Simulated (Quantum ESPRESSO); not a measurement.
# Run report: Co, band-structure run (part 1 of 3)

System: Co (Fm-3m, 1 atom in the cell).
Method: Kohn-Sham DFT of a periodic cell, PBE, DFT+U, PseudoDojo 0.5 SR PBE stringent, spin-polarised (Quantum ESPRESSO 7.5).

The structure derives from a Materials Project entry.

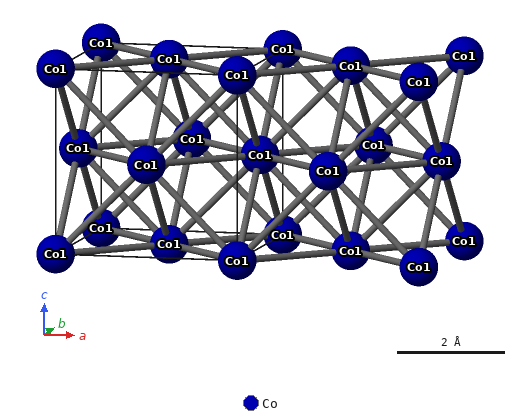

Figure 1. The structure as given in the input (ball-and-stick view of the cell 4 times as large as that of the calculation, set on its symmetry axes, repeated 2 × 1 × 1, seen slightly off an axis; atoms are numbered from 1 in the order of the input). Near neighbours in the crystal (not all of them lie inside the picture): Co has 12 Co at 2.48 Å.

### Results in brief

| quantity | value |
| --- | --- |
| outcome | converged |
| space group (tolerance 0.01 Å) | Fm-3m (225) |
| electrons treated | 16 |
| free energy | −4207.3226 eV |
| Fermi energy | 18.839 eV |
| gap on the k-point mesh | none (metallic) |
| net moment of the cell | 2.94 μB |
| integrated absolute moment | 2.95 μB |
| pressure | −268.59 GPa |
| largest force (length of the vector) | under 0.001 eV/Å |
| hardware | 1 thread of Intel Xeon (Granite Rapids), 128 GiB of memory available, shared host |
| wall time | 1.8 min |
| peak memory | 0.12 GiB |

### Remarks

Settings noted for this run: tot_charge set to 1.0. Points of doubt noted for this run: coarse mesh. The k-point mesh may be coarse for a cell of this size, so the results may not be converged.

### Input file
```
&CONTROL
  calculation = 'scf'
  prefix = 'pwscf'
  outdir = './tmp'
  pseudo_dir = './pseudo'
  tprnfor = .true.
  tstress = .true.
  disk_io = 'low'
/
&SYSTEM
  ibrav = 0
  nat = 1
  ntyp = 1
  ecutwfc = 104
  nbnd = 17
  occupations = 'smearing'
  smearing = 'mv'
  degauss = 0.00734986
  nspin = 2
  starting_magnetization(1) = 0.1176
  starting_ns_eigenvalue(1,1,1) = 1
  starting_ns_eigenvalue(2,1,1) = 1
  starting_ns_eigenvalue(3,1,1) = 1
  starting_ns_eigenvalue(4,1,1) = 1
  starting_ns_eigenvalue(5,1,1) = 1
  starting_ns_eigenvalue(1,2,1) = 0
  starting_ns_eigenvalue(2,2,1) = 0
  starting_ns_eigenvalue(3,2,1) = 0
  starting_ns_eigenvalue(4,2,1) = 1
  starting_ns_eigenvalue(5,2,1) = 1
  nosym = .true.
  tot_charge = 1
/
&ELECTRONS
  conv_thr = 2d-10
  electron_maxstep = 120
  mixing_beta = 0.3
/
ATOMIC_SPECIES
Co    58.9332 Co.upf
CELL_PARAMETERS bohr
   0.0000000000    3.3196010692    3.3196010692
   3.3196010692    0.0000000000    3.3196010692
   3.3196010692    3.3196010692    0.0000000000
ATOMIC_POSITIONS bohr
Co     0.0000000000    0.0000000000    0.0000000000
K_POINTS automatic
5 5 5 0 0 0
HUBBARD {atomic}
U Co-3d 4.5
```

### File bands.in
```
&CONTROL
  calculation = 'bands'
  prefix = 'pwscf'
  outdir = './tmp'
  pseudo_dir = './pseudo'
  disk_io = 'low'
  verbosity = 'high'
/
&SYSTEM
  ibrav = 0
  nat = 1
  ntyp = 1
  ecutwfc = 104
  nbnd = 17
  occupations = 'smearing'
  smearing = 'mv'
  degauss = 0.00734986
  nspin = 2
  starting_magnetization(1) = 0.1176
  starting_ns_eigenvalue(1,1,1) = 1
  starting_ns_eigenvalue(2,1,1) = 1
  starting_ns_eigenvalue(3,1,1) = 1
  starting_ns_eigenvalue(4,1,1) = 1
  starting_ns_eigenvalue(5,1,1) = 1
  starting_ns_eigenvalue(1,2,1) = 0
  starting_ns_eigenvalue(2,2,1) = 0
  starting_ns_eigenvalue(3,2,1) = 0
  starting_ns_eigenvalue(4,2,1) = 1
  starting_ns_eigenvalue(5,2,1) = 1
  nosym = .true.
  tot_charge = 1
/
&ELECTRONS
  conv_thr = 1d-08
  electron_maxstep = 120
  mixing_beta = 0.3
  diago_full_acc = .true.
/
ATOMIC_SPECIES
Co    58.9332 Co.upf
CELL_PARAMETERS bohr
   0.0000000000    3.3196010692    3.3196010692
   3.3196010692    0.0000000000    3.3196010692
   3.3196010692    3.3196010692    0.0000000000
ATOMIC_POSITIONS bohr
Co     0.0000000000    0.0000000000    0.0000000000
K_POINTS crystal
60
 0.0000000000  0.0000000000  0.0000000000 1
 0.0625000000  0.0000000000  0.0625000000 1
 0.1250000000  0.0000000000  0.1250000000 1
 0.1875000000  0.0000000000  0.1875000000 1
 0.2500000000  0.0000000000  0.2500000000 1
 0.3125000000  0.0000000000  0.3125000000 1
 0.3750000000  0.0000000000  0.3750000000 1
 0.4375000000  0.0000000000  0.4375000000 1
 0.5000000000  0.0000000000  0.5000000000 1
 0.5000000000  0.0625000000  0.5625000000 1
 0.5000000000  0.1250000000  0.6250000000 1
 0.5000000000  0.1875000000  0.6875000000 1
 0.5000000000  0.2500000000  0.7500000000 1
 0.4375000000  0.3125000000  0.7500000000 1
 0.3750000000  0.3750000000  0.7500000000 1
 0.3375000000  0.3375000000  0.6750000000 1
 0.3000000000  0.3000000000  0.6000000000 1
 0.2625000000  0.2625000000  0.5250000000 1
 0.2250000000  0.2250000000  0.4500000000 1
 0.1875000000  0.1875000000  0.3750000000 1
 0.1500000000  0.1500000000  0.3000000000 1
 0.1125000000  0.1125000000  0.2250000000 1
 0.0750000000  0.0750000000  0.1500000000 1
 0.0375000000  0.0375000000  0.0750000000 1
 0.0000000000  0.0000000000  0.0000000000 1
 0.0625000000  0.0625000000  0.0625000000 1
 0.1250000000  0.1250000000  0.1250000000 1
 0.1875000000  0.1875000000  0.1875000000 1
 0.2500000000  0.2500000000  0.2500000000 1
 0.3125000000  0.3125000000  0.3125000000 1
 0.3750000000  0.3750000000  0.3750000000 1
 0.4375000000  0.4375000000  0.4375000000 1
 0.5000000000  0.5000000000  0.5000000000 1
 0.5250000000  0.4500000000  0.5250000000 1
 0.5500000000  0.4000000000  0.5500000000 1
 0.5750000000  0.3500000000  0.5750000000 1
 0.6000000000  0.3000000000  0.6000000000 1
 0.6250000000  0.2500000000  0.6250000000 1
 0.5833333333  0.2500000000  0.6666666667 1
 0.5416666667  0.2500000000  0.7083333333 1
 0.5000000000  0.2500000000  0.7500000000 1
 0.5000000000  0.2857142857  0.7142857143 1
 0.5000000000  0.3214285714  0.6785714286 1
 0.5000000000  0.3571428571  0.6428571429 1
 0.5000000000  0.3928571429  0.6071428571 1
 0.5000000000  0.4285714286  0.5714285714 1
 0.5000000000  0.4642857143  0.5357142857 1
 0.5000000000  0.5000000000  0.5000000000 1
 0.4821428571  0.4821428571  0.5357142857 1
 0.4642857143  0.4642857143  0.5714285714 1
 0.4464285714  0.4464285714  0.6071428571 1
 0.4285714286  0.4285714286  0.6428571429 1
 0.4107142857  0.4107142857  0.6785714286 1
 0.3928571429  0.3928571429  0.7142857143 1
 0.3750000000  0.3750000000  0.7500000000 1
 0.6250000000  0.2500000000  0.6250000000 1
 0.5937500000  0.1875000000  0.5937500000 1
 0.5625000000  0.1250000000  0.5625000000 1
 0.5312500000  0.0625000000  0.5312500000 1
 0.5000000000  0.0000000000  0.5000000000 1
HUBBARD {atomic}
U Co-3d 4.5
```

Launch command:
```bash
OMP_NUM_THREADS=1 pw.x -in pw.in > pw.out
OMP_NUM_THREADS=1 pw.x -in bands.in > bands.out
```

### What the program printed
```
This program is part of the open-source Quantum ESPRESSO suite
     for quantum simulation of materials; please cite
         "P. Giannozzi et al., J. Phys.:Condens. Matter 21 395502 (2009);
         "P. Giannozzi et al., J. Phys.:Condens. Matter 29 465901 (2017);
         "P. Giannozzi et al., J. Chem. Phys. 152 154105 (2020);
          URL
     in publications or presentations arising from this work. More details at

     Subspace diagonalization in iterative solution of the eigenvalue problem:
     a serial algorithm will be used

     G-vector sticks info
     --------------------
     sticks:   dense  smooth     PW     G-vecs:    dense   smooth      PW
     Sum         637     637    199                10489    10489    1837

     Using Slab Decomposition

     bravais-lattice index     =            0
     lattice parameter (alat)  =       4.6946  a.u.
     unit-cell volume          =      73.1624 (a.u.)^3
     number of atoms/cell      =            1
     number of atomic types    =            1
     number of electrons       =        16.00
     number of Kohn-Sham states=           17
     kinetic-energy cutoff     =     104.0000  Ry
     charge density cutoff     =     416.0000  Ry
     scf convergence threshold =      2.0E-10
     mixing beta               =       0.3000
     number of iterations used =            8  plain     mixing
     Exchange-correlation= PBE
                           (   1   4   3   4   0   0   0)
     Hubbard projectors: atomic
     Hubbard parameters of DFT+U (Dudarev formulation) in eV:
     U(Co-3d) =  4.5000

     Internal variables: lda_plus_u =T, lda_plus_u_kind = 0

     Internal variables: orbital_resolved =F, hub_pot_fix =F, apply_U = F

     celldm(1)=   4.694625  celldm(2)=   0.000000  celldm(3)=   0.000000
     celldm(4)=   0.000000  celldm(5)=   0.000000  celldm(6)=   0.000000

     crystal axes: (cart. coord. in units of alat)
               a(1) = (   0.000000   0.707107   0.707107 )
               a(2) = (   0.707107   0.000000   0.707107 )
               a(3) = (   0.707107   0.707107   0.000000 )

     reciprocal axes: (cart. coord. in units 2 pi/alat)
               b(1) = ( -0.707107  0.707107  0.707107 )
               b(2) = (  0.707107 -0.707107  0.707107 )
               b(3) = (  0.707107  0.707107 -0.707107 )

     PseudoPot. # 1 for Co read from file:
     Co.upf
     Pseudo is Norm-conserving + core correction, Zval = 17.0
     Generated using ONCVPSP code by D. R. Hamann
     Using radial grid of 1388 points,  6 beta functions with:
                l(1) =   0
                l(2) =   0
                l(3) =   1
                l(4) =   1
                l(5) =   2
                l(6) =   2

     atomic species   valence    mass     pseudopotential
     Co               17.00    58.93320     Co( 1.00)

     Starting magnetic structure
     atomic species   magnetization
     Co              0.118

     No symmetry found

   Cartesian axes

     site n.     atom                  positions (alat units)
         1        Co     tau(   1) = (   0.0000000   0.0000000   0.0000000  )

     number of k points=    63  Marzari-Vanderbilt smearing, width (Ry)=  0.0073
                       cart. coord. in units 2pi/alat
        k(    1) = (   0.0000000   0.0000000   0.0000000), wk =   0.0080000
        k(    2) = (   0.1414214   0.1414214  -0.1414214), wk =   0.0160000
        k(    3) = (   0.2828427   0.2828427  -0.2828427), wk =   0.0160000
        k(    4) = (   0.1414214  -0.1414214   0.1414214), wk =   0.0160000
        k(    5) = (   0.2828427   0.0000000   0.0000000), wk =   0.0160000
        k(    6) = (   0.4242641   0.1414214  -0.1414214), wk =   0.0160000
        k(    7) = (  -0.1414214  -0.4242641   0.4242641), wk =   0.0160000
        k(    8) = (   0.0000000  -0.2828427   0.2828427), wk =   0.0160000
        k(    9) = (   0.2828427  -0.2828427   0.2828427), wk =   0.0160000
        k(   10) = (   0.4242641  -0.1414214   0.1414214), wk =   0.0160000
        k(   11) = (   0.5656854   0.0000000   0.0000000), wk =   0.0160000
        k(   12) = (   0.0000000  -0.5656854   0.5656854), wk =   0.0160000
        k(   13) = (   0.1414214  -0.4242641   0.4242641), wk =   0.0160000
        k(   14) = (  -0.1414214   0.1414214   0.1414214), wk =   0.0160000
        k(   15) = (   0.0000000   0.2828427   0.0000000), wk =   0.0160000
        k(   16) = (   0.1414214   0.4242641  -0.1414214), wk =   0.0160000
        k(   17) = (  -0.4242641  -0.1414214   0.4242641), wk =   0.0160000
        k(   18) = (  -0.2828427   0.0000000   0.2828427), wk =   0.0160000
        k(   19) = (   0.0000000   0.0000000   0.2828427), wk =   0.0160000
        k(   20) = (   0.1414214   0.1414214   0.1414214), wk =   0.0160000
        k(   21) = (   0.2828427   0.2828427   0.0000000), wk =   0.0160000
        k(   22) = (  -0.2828427  -0.2828427   0.5656854), wk =   0.0160000
        k(   23) = (  -0.1414214  -0.1414214   0.4242641), wk =   0.0160000
        k(   24) = (   0.1414214  -0.1414214   0.4242641), wk =   0.0160000
        k(   25) = (   0.2828427   0.0000000   0.2828427), wk =   0.0160000
        k(   26) = (   0.4242641   0.1414214   0.1414214), wk =   0.0160000
        k(   27) = (  -0.1414214  -0.4242641   0.7071068), wk =   0.0160000
        k(   28) = (   0.0000000  -0.2828427   0.5656854), wk =   0.0160000
        k(   29) = (  -0.4242641   0.4242641  -0.1414214), wk =   0.0160000
        k(   30) = (  -0.2828427   0.5656854  -0.2828427), wk =   0.0160000
        k(   31) = (  -0.1414214   0.7071068  -0.4242641), wk =   0.0160000
        k(   32) = (  -0.7071068   0.1414214   0.1414214), wk =   0.0160000
        k(   33) = (  -0.5656854   0.2828427  -0.0000000), wk =   0.0160000
        k(   34) = (  -0.2828427   0.2828427   0.0000000), wk =   0.0160000
        k(   35) = (  -0.1414214   0.4242641  -0.1414214), wk =   0.0160000
        k(   36) = (   0.0000000   0.5656854  -0.2828427), wk =   0.0160000
        k(   37) = (  -0.5656854  -0.0000000   0.2828427), wk =   0.0160000
        k(   38) = (  -0.4242641   0.1414214   0.1414214), wk =   0.0160000
        k(   39) = (  -0.2828427   0.2828427   0.2828427), wk =   0.0160000
        k(   40) = (  -0.1414214   0.4242641   0.1414214), wk =   0.0160000
        k(   41) = (   0.0000000   0.5656854   0.0000000), wk =   0.0160000
        k(   42) = (  -0.5656854   0.0000000   0.5656854), wk =   0.0160000
        k(   43) = (  -0.4242641   0.1414214   0.4242641), wk =   0.0160000
        k(   44) = (  -0.1414214   0.1414214   0.4242641), wk =   0.0160000
        k(   45) = (   0.0000000   0.2828427   0.2828427), wk =   0.0160000
        k(   46) = (   0.1414214   0.4242641   0.1414214), wk =   0.0160000
        k(   47) = (  -0.4242641  -0.1414214   0.7071068), wk =   0.0160000
        k(   48) = (  -0.2828427   0.0000000   0.5656854), wk =   0.0160000
        k(   49) = (   0.0000000   0.0000000   0.5656854), wk =   0.0160000
        k(   50) = (   0.1414214   0.1414214   0.4242641), wk =   0.0160000
        k(   51) = (   0.2828427   0.2828427   0.2828427), wk =   0.0160000
        k(   52) = (  -0.2828427  -0.2828427   0.8485281), wk =   0.0160000
        k(   53) = (  -0.1414214  -0.1414214   0.7071068), wk =   0.0160000
        k(   54) = (  -0.5656854   0.5656854   0.0000000), wk =   0.0160000
        k(   55) = (  -0.4242641   0.7071068  -0.1414214), wk =   0.0160000
        k(   56) = (  -0.2828427   0.8485281  -0.2828427), wk =   0.0160000
        k(   57) = (  -0.8485281   0.2828427   0.2828427), wk =   0.0160000
        k(   58) = (  -0.7071068   0.4242641   0.1414214), wk =   0.0160000
        k(   59) = (  -0.4242641   0.4242641   0.1414214), wk =   0.0160000
        k(   60) = (  -0.2828427   0.5656854   0.0000000), wk =   0.0160000
        k(   61) = (  -0.1414214   0.7071068  -0.1414214), wk =   0.0160000
        k(   62) = (  -0.7071068   0.1414214   0.4242641), wk =   0.0160000
        k(   63) = (  -0.5656854   0.2828427   0.2828427), wk =   0.0160000

     Dense  grid:    10489 G-vectors     FFT dimensions: (  32,  32,  32)

     Generating pointlists ...
     new r_m :   0.4125 (alat units)  1.9365 (a.u.) for type    1

     Initial potential from superposition of free atoms

     starting charge      16.9997, renormalised to      16.0000

     STARTING HUBBARD OCCUPATIONS:

     =================== HUBBARD OCCUPATIONS ===================
     ------------------------ ATOM    1 ------------------------
     Tr[ns(  1)] (up, down, total) =   5.00000  2.00000  7.00000
     Atomic magnetic moment for atom   1 =   3.00000
     SPIN  1
     eigenvalues:
       1.000  1.000  1.000  1.000  1.000
     eigenvectors (columns):
       1.000  0.000  0.000  0.000  0.000
       0.000  1.000  0.000  0.000  0.000
       0.000  0.000  1.000  0.000  0.000
       0.000  0.000  0.000  1.000  0.000
       0.000  0.000  0.000  0.000  1.000
     occupation matrix ns (before diag.):
       1.000  0.000  0.000  0.000  0.000
       0.000  1.000  0.000  0.000  0.000
       0.000  0.000  1.000  0.000  0.000
       0.000  0.000  0.000  1.000  0.000
       0.000  0.000  0.000  0.000  1.000
     SPIN  2
     eigenvalues:
       0.400  0.400  0.400  0.400  0.400
     eigenvectors (columns):
       1.000  0.000  0.000  0.000  0.000
       0.000  1.000  0.000  0.000  0.000
       0.000  0.000  1.000  0.000  0.000
       0.000  0.000  0.000  1.000  0.000
       0.000  0.000  0.000  0.000  1.000
     occupation matrix ns (before diag.):
       0.400  0.000  0.000  0.000  0.000
       0.000  0.400  0.000  0.000  0.000
       0.000  0.000  0.400  0.000  0.000
       0.000  0.000  0.000  0.400  0.000
       0.000  0.000  0.000  0.000  0.400

     Number of occupied Hubbard levels =    7.0000

     Atomic wfc used for Hubbard projectors are NOT orthogonalized
```
